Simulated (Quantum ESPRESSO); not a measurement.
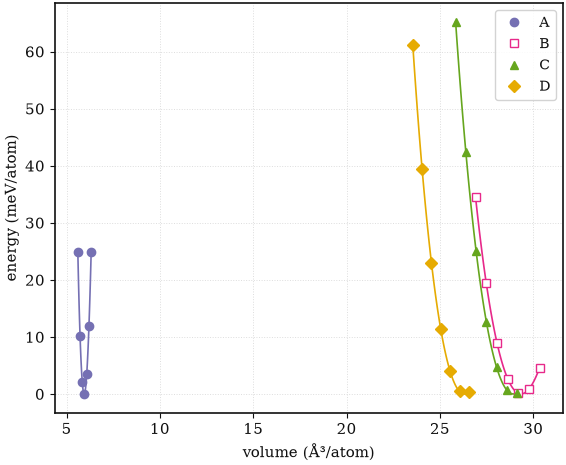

Plotted: energy against volume, with one curve for each compound, for BN, GaSb, HgS and InAs (all in space group F-43m (No. 216)). The labels are replaced by letters.

Computed with Quantum ESPRESSO 7.5: plane-wave DFT, no spin polarisation; energies at scaled volumes of the given cell, shape and fractions fixed, counted from the fit's minimum, third-order Birch-Murnaghan fit. Level: rev-vdW-DF2.

occupations Fermi–Dirac; smearing width 0.05 eV; potentials PseudoDojo 0.4.1 SR PBE standard.

Q: Which letter stands for which compound?

A: A: BN; B: GaSb; C: InAs; D: HgS.

Note: potentials made for another functional; spin-orbit coupling left out, heavy elements (HgS).

Cost: 4 timed runs behind this (rev-vdW-DF2 equation of state; inputs of 2 atoms) took 8.1 to 13 min of wall time each, on one thread of various AMD EPYC, Arm Neoverse and Intel Xeon processors. The hosts were shared with other jobs.
